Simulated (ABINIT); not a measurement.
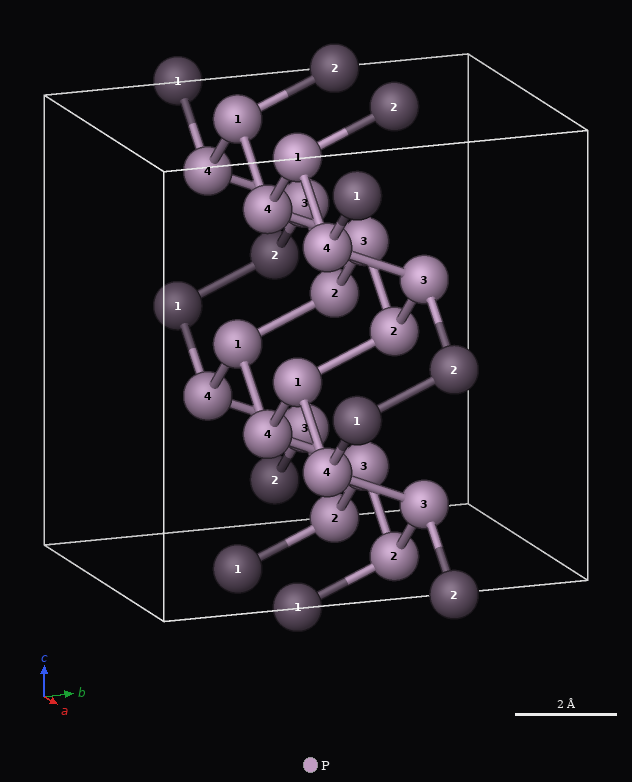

*The structure as given in the input (ball-and-stick view of the 2 × 2 repeat of the cell, with the vacuum cut short, seen slightly off an axis; neighbours outside the cell are drawn fainter; atoms are numbered from 1 in the order of the input). An atom can appear more than once, as a periodic image.*

## Optical-spectrum calculation, with input and output: P (part 1 of 2)

The run: optical-spectrum calculation of P (4 atoms in the cell). Method and program: Kohn-Sham DFT of a periodic cell, LDA, HGH LDA, no spin polarisation (ABINIT 10.8.3).

The structure derives from a Materials Project entry.

Log:
```
.Version 10.8.3 of ABINIT
 DATASET    1 : space group Pm n a (# 53); Bravais oP (primitive ortho.)
================================================================================
 Values of the parameters that define the memory need for DATASET  1.
     intxc =       0    ionmov =       0      iscf =       7    lmnmax =       3
     lnmax =       3     mgfft =     256  mpssoang =       2    mqgrid =   12581
     natom =       4  nloc_mem =       1    nspden =       1   nspinor =       1
    nsppol =       1      nsym =       8    n1xccc =       0    ntypat =       1
    occopt =       1   xclevel =       1
       mpw =       13115          nfft =      221184          nkpt =          16
================================================================================
================================================================================

 DATASET    2 : space group Pm n a (# 53); Bravais oP (primitive ortho.)
================================================================================
 Values of the parameters that define the memory need for DATASET  2.
     intxc =       0    ionmov =       0      iscf =      -2    lmnmax =       3
     lnmax =       3     mgfft =     256  mpssoang =       2    mqgrid =   12581
     natom =       4  nloc_mem =       1    nspden =       1   nspinor =       1
    nsppol =       1      nsym =       8    n1xccc =       0    ntypat =       1
    occopt =       1   xclevel =       1
       mpw =       13115          nfft =      221184          nkpt =          16
================================================================================
================================================================================

 DATASET    3 : space group Pm n a (# 53); Bravais oP (primitive ortho.)
================================================================================
 Values of the parameters that define the memory need for DATASET  3.
     intxc =       0    ionmov =       0      iscf =       7    lmnmax =       3
     lnmax =       3     mgfft =     256  mpssoang =       2    mqgrid =   12581
     natom =       4  nloc_mem =       1    nspden =       1   nspinor =       1
    nsppol =       1      nsym =       8    n1xccc =       0    ntypat =       1
    occopt =       1   xclevel =       1
       mpw =       13115          nfft =      221184          nkpt =          16
================================================================================
================================================================================

--------------------------------------------------------------------------------
------------- Echo of variables that govern the present computation ------------
--------------------------------------------------------------------------------
 -outvars: echo values of preprocessed input variables --------
            acell      6.2053460586E+00  6.5870242089E+01  8.7533714880E+00 Bohr
              amu      3.09737620E+01
          chkprim           0
      chksymtnons           0
           diemac      6.00000000E+00
             ecut      1.80000000E+01 Hartree
           getden1          0
           getden2          1
           getden3          0
           getwfk1          0
           getwfk2          0
           getwfk3          2
             iscf1          7
             iscf2         -2
             iscf3          7
              ixc           7
           jdtset        1    2    3
         kptrlatt        8    0    0      0    2    0      0    0    8
          kptrlen      4.96427685E+01
            natom           4
            nband1         10
            nband2         22
            nband3         18
           nbdbuf1          0
           nbdbuf2          4
           nbdbuf3          0
           ndtset           3
            ngfft          24     256      36
             nkpt          16
            nstep1         80
            nstep2        120
            nstep3         80
             nsym           8
           ntypat           1
        optdriver1          0
        optdriver2          0
        optdriver3          8
           prtden1          1
           prtden2          0
           prtden3          1
        prtebands           0
           prteig           0
           prtevk1          0
           prtevk2          0
           prtevk3          1
            prtwf1          0
            prtwf2          1
            prtwf3          1
           shiftk      5.00000000E-01  5.00000000E-01  5.00000000E-01
          spgroup          53
           tolsym      1.00000000E-06
           tolvrs1     1.00000000E-12
           tolvrs2     0.00000000E+00
           tolvrs3     0.00000000E+00
           tolwfr1     0.00000000E+00
           tolwfr2     1.00000000E-12
           tolwfr3     0.00000000E+00
            typat      1  1  1  1
         wfk_task1          0
         wfk_task2          0
         wfk_task3          7
           xangst      1.6418638589E+00  3.3820432711E+01  4.2052347660E+00
                       1.6418638589E+00  1.0365982554E+00  4.2684994084E-01
                       0.0000000000E+00  1.0365982554E+00  1.8891924126E+00
                       0.0000000000E+00  3.3820432711E+01  2.7428922943E+00
            xcart      3.1026730293E+00  6.3911355283E+01  7.9467420030E+00
                       3.1026730293E+00  1.9588868053E+00  8.0662948505E-01
                       0.0000000000E+00  1.9588868053E+00  3.5700562590E+00
                       0.0000000000E+00  6.3911355283E+01  5.1833152290E+00
             xred      5.0000000000E-01  9.7026143000E-01  9.0784928000E-01
                       5.0000000000E-01  2.9738570000E-02  9.2150720000E-02
                       0.0000000000E+00  2.9738570000E-02  4.0784928000E-01
                       0.0000000000E+00  9.7026143000E-01  5.9215072000E-01
            znucl       15.00000

================================================================================

 chkinp: Checking input parameters for consistency, jdtset=   1.

 chkinp: Checking input parameters for consistency, jdtset=   2.

 chkinp: Checking input parameters for consistency, jdtset=   3.

================================================================================
== DATASET  1 ==================================================================

--- !DatasetInfo
iteration_state: {dtset: 1, }
dimensions: {natom: 4, nkpt: 16, mband: 10, nsppol: 1, nspinor: 1, nspden: 1, mpw: 13115, }
cutoff_energies: {ecut:  18.0, pawecutdg:  -1.0, }
electrons: {nelect:   2.00000000E+01, charge:   0.00000000E+00, occopt:   1.00000000E+00, tsmear:   1.00000000E-02, }
meta: {optdriver: 0, ionmov: 0, optcell: 0, iscf: 7, paral_kgb: 0, }
...

 Exchange-correlation functional for the present dataset will be:
  LDA: Perdew-Wang 92 LSD fit to Ceperley-Alder data - ixc=7
  J.P.Perdew and Y.Wang, PRB 45, 13244 (1992)

 Real(R)+Recip(G) space primitive vectors, cartesian coordinates (Bohr,Bohr^-1):
 R(1)=  6.2053461  0.0000000  0.0000000  G(1)=  0.1611514  0.0000000  0.0000000
 R(2)=  0.0000000 65.8702421  0.0000000  G(2)=  0.0000000  0.0151814  0.0000000
 R(3)=  0.0000000  0.0000000  8.7533715  G(3)=  0.0000000  0.0000000  0.1142417
 Unit cell volume ucvol=  3.5779200E+03 bohr^3
 Angles (23,13,12)=  9.00000000E+01  9.00000000E+01  9.00000000E+01 degrees

 getcut: wavevector=  0.0000  0.0000  0.0000  ngfft=  24 256  36
         ecut(hartree)=     18.000   => boxcut(ratio)=   2.02509

--- Pseudopotential description ------------------------------------------------
- pspini: atom type   1  psp file is ./P.hgh
  15.00000   5.00000     10605                znucl, zion, pspdat
    3    1    1    0      2001   0.00000      pspcod,pspxc,lmax,lloc,mmax,r2well

 pspatm : COMMENT -
  the projectors are not normalized,
  so that the KB energies are not consistent with
  definition in PRB44, 8503 (1991).
  However, this does not influence the results obtained hereafter.

  -2.01891013E+02                                ecore*ucvol(ha*bohr**3)
--------------------------------------------------------------------------------

================================================================================

--- !BeginCycle
iteration_state: {dtset: 1, }
solver: {iscf: 7, nstep: 80, nline: 4, wfoptalg: 0, }
tolerances: {tolvrs: 1.00E-12, }
...

     iter   Etot(hartree)      deltaE(h)  residm     vres2
 ETOT  1  -26.392580611692    -2.639E+01 3.010E-02 3.457E+02
 ETOT  2  -26.480316803516    -8.774E-02 4.820E-04 7.482E+01
 ETOT  3  -26.480987842844    -6.710E-04 1.764E-05 3.019E+01
 ETOT  4  -26.481280234108    -2.924E-04 3.833E-06 3.066E+00
 ETOT  5  -26.481310679354    -3.045E-05 4.755E-07 5.985E-01
 ETOT  6  -26.481310965688    -2.863E-07 3.851E-08 7.538E-02
 ETOT  7  -26.481311627514    -6.618E-07 1.525E-08 3.341E-02
 ETOT  8  -26.481311722245    -9.473E-08 4.064E-09 6.366E-03
 ETOT  9  -26.481311747843    -2.560E-08 6.542E-10 2.086E-03
 ETOT 10  -26.481311750600    -2.757E-09 6.272E-11 3.337E-04
 ETOT 11  -26.481311751001    -4.008E-10 3.075E-12 7.338E-05
 ETOT 12  -26.481311751035    -3.395E-11 3.700E-13 1.314E-05
 ETOT 13  -26.481311751024     1.141E-11 2.326E-13 3.324E-06
 ETOT 14  -26.481311751041    -1.701E-11 1.886E-13 5.566E-07
 ETOT 15  -26.481311751043    -2.256E-12 4.570E-14 1.781E-07
 ETOT 16  -26.481311751041     1.450E-12 2.167E-15 2.641E-08
 ETOT 17  -26.481311751041     5.578E-13 5.259E-16 7.467E-09
 ETOT 18  -26.481311751045    -4.501E-12 6.033E-17 1.253E-09
 ETOT 19  -26.481311751049    -4.071E-12 6.627E-17 3.486E-10
 ETOT 20  -26.481311751041     8.470E-12 5.887E-17 2.212E-11
 ETOT 21  -26.481311751045    -3.872E-12 1.624E-17 8.279E-12
 ETOT 22  -26.481311751050    -5.148E-12 1.930E-18 4.103E-12
 ETOT 23  -26.481311751042     8.413E-12 1.775E-19 4.228E-13

 At SCF step   23       vres2   =  4.23E-13 < tolvrs=  1.00E-12 =>converged.

 Cartesian components of stress tensor (hartree/bohr^3)
  sigma(1 1)=  2.24431351E-05  sigma(3 2)=  0.00000000E+00
  sigma(2 2)=  7.14878416E-06  sigma(3 1)=  0.00000000E+00
  sigma(3 3)=  1.62171856E-05  sigma(2 1)=  0.00000000E+00

--- !ResultsGS
iteration_state: {dtset: 1, }
comment   : Summary of ground state results
lattice_vectors:
- [  6.2053461,   0.0000000,   0.0000000, ]
- [  0.0000000,  65.8702421,   0.0000000, ]
- [  0.0000000,   0.0000000,   8.7533715, ]
lattice_lengths: [   6.20535,   65.87024,    8.75337, ]
lattice_angles: [ 90.000,  90.000,  90.000, ] # degrees, (23, 13, 12)
lattice_volume:   3.5779200E+03
convergence: {deltae:  8.413E-12, res2:  4.228E-13, residm:  1.775E-19, diffor: null, }
etotal    :  -2.64813118E+01
entropy   :   0.00000000E+00
fermie    :  -1.31003969E-01
cartesian_stress_tensor: # hartree/bohr^3
- [  2.24431351E-05,   0.00000000E+00,   0.00000000E+00, ]
- [  0.00000000E+00,   7.14878416E-06,   0.00000000E+00, ]
- [  0.00000000E+00,   0.00000000E+00,   1.62171856E-05, ]
pressure_GPa:  -4.4925E-01
xred      :
- [  5.0000E-01,   9.7026E-01,   9.0785E-01,  P]
- [  5.0000E-01,   2.9739E-02,   9.2151E-02,  P]
- [  0.0000E+00,   2.9739E-02,   4.0785E-01,  P]
- [  0.0000E+00,   9.7026E-01,   5.9215E-01,  P]
cartesian_forces: # hartree/bohr
- [ -0.00000000E+00,   1.51296391E-03,   1.94135969E-03, ]
- [ -0.00000000E+00,  -1.51296391E-03,  -1.94135969E-03, ]
- [ -0.00000000E+00,  -1.51296391E-03,   1.94135969E-03, ]
- [ -0.00000000E+00,   1.51296391E-03,  -1.94135969E-03, ]
force_length_stats: {min:   2.46128771E-03, max:   2.46128771E-03, mean:   2.46128771E-03, }
...

 Integrated electronic density in atomic spheres:
```

Timing: the ABINIT run behind this (4 atoms in its input) took 3.4 min on one thread of Arm Neoverse V2. The host was shared, so the time is rough.
